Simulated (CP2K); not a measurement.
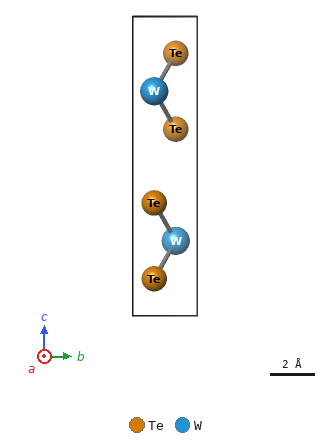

The structure (ball-and-stick view of the cell of the calculation, along the a axis). An atom can appear more than once, as a periodic image. Near neighbours in the periodic cell (some may lie outside the picture): Te has 3 W at 2.61 Å; W has 6 Te at 2.61 Å.

# Single-point calculation of WTe2

- system: WTe2 (P6₃/mmc, 6 atoms in the cell)
- method: DFT, PBE, Gaussian and plane waves, basis SZV-MOLOPT-SR-GTH, GTH potentials (CP2K 2026.2)

The structure derives from a Materials Project entry. The geometry comes from this level: r2scan-rvv10 (a point of a series of volumes). It belongs to a series of runs on one base structure; here: volume -12%.

The input
```
&GLOBAL
 PROJECT run
 RUN_TYPE ENERGY_FORCE
 PRINT_LEVEL LOW
&END GLOBAL
&FORCE_EVAL
 METHOD QS
 STRESS_TENSOR ANALYTICAL
 &DFT
  BASIS_SET_FILE_NAME BASIS_MOLOPT
  POTENTIAL_FILE_NAME GTH_POTENTIALS
  &QS
   EXTRAPOLATION USE_GUESS
  &END QS
  &MGRID
   CUTOFF 350
   REL_CUTOFF 50
  &END MGRID
  &XC
   &XC_FUNCTIONAL PBE
   &END XC_FUNCTIONAL
  &END XC
  &KPOINTS
   SCHEME MONKHORST-PACK 5 5 3
   SYMMETRY F
   FULL_GRID F
  &END KPOINTS
  &SCF
   ADDED_MOS 12
   EPS_SCF 1e-6
   MAX_SCF 80
   &DIAGONALIZATION
   &END DIAGONALIZATION
   &MIXING
    METHOD BROYDEN_MIXING
    ALPHA 0.3
   &END MIXING
   &SMEAR
    METHOD FERMI_DIRAC
    ELECTRONIC_TEMPERATURE [K] 232
   &END SMEAR
   &PRINT
    &ITERATION_INFO
    &END ITERATION_INFO
   &END PRINT
  &END SCF
 &END DFT
 &SUBSYS
  &CELL
   A 3.39155032 0.00000000 0.00000000
   B -1.69577516 2.93716873 0.00000000
   C 0.00000000 0.00000000 13.61331939
  &END CELL
  &COORD
   SCALED
   Te 0.33333333 0.66666667 0.87666889
   Te 0.66666667 0.33333333 0.12333111
   Te 0.66666667 0.33333333 0.37666889
   Te 0.33333333 0.66666667 0.62333111
   W 0.33333333 0.66666667 0.25000000
   W 0.66666667 0.33333333 0.75000000
  &END COORD
  &KIND Te
   BASIS_SET SZV-MOLOPT-SR-GTH
   POTENTIAL GTH-PBE
  &END KIND
  &KIND W
   BASIS_SET SZV-MOLOPT-SR-GTH
   POTENTIAL GTH-PBE
  &END KIND
 &END SUBSYS
 &PRINT
  &STRESS_TENSOR
  &END STRESS_TENSOR
  &FORCES
  &END FORCES
 &END PRINT
&END FORCE_EVAL
```

Hardware: 2 threads of Arm Neoverse V2, 24 GiB of memory available, shared host.

Launched with:
```bash
cp2k.psmp -i run.inp
```

Output
```
gokym3

 CP2K| version string:                                       CP2K version 2026.2
 CP2K|            -lib tblite libvori libbqb
 CP2K| Input file name                                                   run.inp

 GLOBAL| Force Environment number                                              1
 GLOBAL| Cholesky decomposition library                                ScaLAPACK
 GLOBAL| Direct generalized diagonalization requested                          F
 GLOBAL| Matrix multiplication library                                 ScaLAPACK

 GENERATE|  Preliminary Number of Bonds generated:                             0
 GENERATE|  Achieved consistency in connectivity generation.

 *******************************************************************************
 *******************************************************************************
 **                                                                           **
 **     #####                         ##              ##                      **
 **    ##   ##            ##          ##              ##                      **
 **   ##     ##                       ##            ######                    **
 **   ##     ##  ##   ##  ##   #####  ##  ##   ####   ##    #####    #####    **
 **   ##     ##  ##   ##  ##  ##      ## ##   ##      ##   ##   ##  ##   ##   **
 **   ##  ## ##  ##   ##  ##  ##      ####     ###    ##   ######   ######    **
 **    ##  ###   ##   ##  ##  ##      ## ##      ##   ##   ##       ##        **
 **     #######   #####   ##   #####  ##  ##  ####    ##    #####   ##        **
 **           ##                                                    ##        **
 **                                                                           **
 **                                                ... make the atoms dance   **
 **                                                                           **
 **                      J. Chem. Phys. 152, 194103 (2020)                    **
 **                                                                           **
 *******************************************************************************

 *** available. The full set of unoccupied MOs will be used. Use           ***
 *** 'ADDED_MOS -1' to always use all available MOs and to get rid of this ***
 *** warning.                                                              ***

 TOTAL NUMBERS AND MAXIMUM NUMBERS

  Total number of            - Atomic kinds:                                   2
                             - Atoms:                                          6
                             - Shell sets:                                     6
                             - Shells:                                        16
                             - Primitive Cartesian functions:                 32
                             - Cartesian basis functions:                     38
                             - Spherical basis functions:                     36

  Maximum angular momentum of- Orbital basis functions:                        2
                             - Local part of the GTH pseudopotential:          2
                             - Non-local part of the GTH pseudopotential:      4

 SCF PARAMETERS         Density guess:                                    ATOMIC
                        --------------------------------------------------------
                        max_scf:                                              80
                        max_scf_history:                                       0
                        max_diis:                                              4
                        --------------------------------------------------------
                        eps_scf:                                        1.00E-06
                        eps_scf_history:                                0.00E+00
                        eps_diis:                                       1.00E-01
                        eps_eigval:                                     1.00E-05
                        --------------------------------------------------------
                        level_shift [a.u.]:                             0.000000
                        added MOs                                        10    0
                        --------------------------------------------------------
                        Mixing method:                            BROYDEN_MIXING
                                                charge density mixing in g-space
                        --------------------------------------------------------
                        Smear method:                                FERMI_DIRAC
                        Electronic temperature [K]:                        232.0
                        Electronic temperature [a.u.]:                  7.35E-04
                        Accuracy threshold:                             1.00E-10
                        --------------------------------------------------------
                        No outer SCF

 Extrapolation method: initial_guess

 Number of electrons:                                                         52
 Number of occupied orbitals:                                                 26
 Number of molecular orbitals:                                                36

 Number of orbital functions:                                                 36
 Number of independent orbital functions:                                     36

 SCF WAVEFUNCTION OPTIMIZATION

  ------------------------------------------------------------------------------
     1 NoMix/Diag. 0.30E+00    0.3     1.44648484      -170.1568634334 -1.70E+02
     2 Broy./Diag. 0.30E+00    0.5     0.14308623      -167.3231662703  2.83E+00
     3 Broy./Diag. 0.30E+00    0.5     0.01786725      -168.4257132089 -1.10E+00
     4 Broy./Diag. 0.30E+00    0.5     0.03332669      -168.6805369746 -2.55E-01
     5 Broy./Diag. 0.30E+00    0.5     0.00353699      -168.6507861566  2.98E-02
     6 Broy./Diag. 0.30E+00    0.5     0.00293724      -168.6980665248 -4.73E-02
     7 Broy./Diag. 0.30E+00    0.5     0.00032329      -168.6885708011  9.50E-03
     8 Broy./Diag. 0.30E+00    0.5     0.00049151      -168.6869498296  1.62E-03
     9 Broy./Diag. 0.30E+00    0.5     0.00001663      -168.6856411974  1.31E-03
    10 Broy./Diag. 0.30E+00    0.5     0.00002067      -168.6846510546  9.90E-04
    11 Broy./Diag. 0.30E+00    0.5     0.00000390      -168.6844981358  1.53E-04
    12 Broy./Diag. 0.30E+00    0.5     0.00000035      -168.6844883061  9.83E-06

  *** SCF run converged in    12 steps ***

  Electronic density on regular grids:        -51.9999999978        0.0000000022
  Core density on regular grids:               51.9999999907       -0.0000000093
  Total charge density on r-space grids:       -0.0000000072
  Total charge density g-space grids:          -0.0000000072

  Overlap energy of the core charge distribution:               0.00000008356133
  Self energy of the core charge distribution:               -275.42627077027021
  Core Hamiltonian energy:                                     62.99225471503662
  Hartree energy:                                              67.31151225690977
  Exchange-correlation energy:                                -23.56198459133109
  Electronic entropic energy:                                  -0.00000000000016
  Fermi energy:                                                 0.39048342993102

  Total energy:                                              -168.68448830609378
  Total energy (extrapolated to T->0):                       -168.68448830609370

 ENERGY| Total FORCE_EVAL ( QS ) energy [hartree]           -168.684484987816631

 FORCES| Atomic forces [hartree/bohr]
 FORCES|   Atom     x               y               z               |f|
 FORCES|      1 -1.45003992E-09  2.51855334E-08  7.31265786E-02   7.31265786E-02
 FORCES|      2  1.45003819E-09 -2.51910275E-08 -7.31265799E-02   7.31265799E-02
 FORCES|      3  1.45004917E-09  2.77788385E-08  7.31266399E-02   7.31266399E-02
 FORCES|      4 -1.45004621E-09 -2.77771591E-08 -7.31266385E-02   7.31266385E-02
 FORCES|      5  2.27606537E-08 -1.68002985E-08 -6.13404623E-08   6.75496092E-08
 FORCES|      6 -2.27606639E-08  1.68040788E-08  6.12933265E-08   6.75077533E-08
 FORCES| Sum    -8.92579694E-15 -3.44606946E-14  1.18789001E-12
 FORCES| Total atomic force                                       1.18842327E-12

 STRESS| Analytical stress tensor [bar]
 STRESS|                        x                   y                   z
 STRESS|      x        3.28394315879E+05  -5.74951941908E-02  -1.64282418848E-08
 STRESS|      y       -5.74951941908E-02   3.28394082707E+05   1.13619606924E-01
 STRESS|      z       -1.64282418848E-08   1.13619606924E-01   3.69139036486E+05
 STRESS| 1/3 Trace                                             3.41975811691E+05
 STRESS| Determinant                                           3.98089688748E+16

 STRESS| Eigenvectors and eigenvalues of the analytical stress tensor [bar]
 STRESS|                        1                   2                   3
 STRESS| Eigenvalues   3.28394069301E+05   3.28394329285E+05   3.69139036487E+05
 STRESS|      x           0.227081320886      0.973875799938     -0.000000000004
 STRESS|      y           0.973875799934     -0.227081320885      0.000002788557
 STRESS|      z          -0.000002715707      0.000000633233      0.999999999996
```

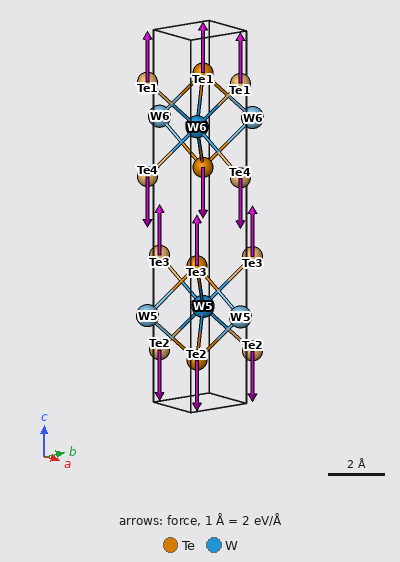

Forces on the atoms as pink arrows (ball-and-stick view of the cell of the calculation, seen slightly off an axis; neighbours outside the cell are drawn fainter; atoms are numbered from 1 in the order of the input). The largest act on all 4 Te atoms (3.76 eV/Å). The geometry is not a stationary point of this energy.

Key numbers

| quantity | value |
| --- | --- |
| outcome | converged |
| space group (tolerance 0.01 Å) | P6₃/mmc (194) |
| free energy | −4590.1386 eV |
| pressure | 34.20 GPa |
| largest force (length of the vector) | 3.760 eV/Å |
| wall time | 7.8 s (CPU time 14 s) |
| peak memory | 0.29 GiB |

Notes

Spin–orbit coupling is left out, which matters for W. The cell is under a pressure of 34 GPa at this level, so it is not at its volume of zero pressure.
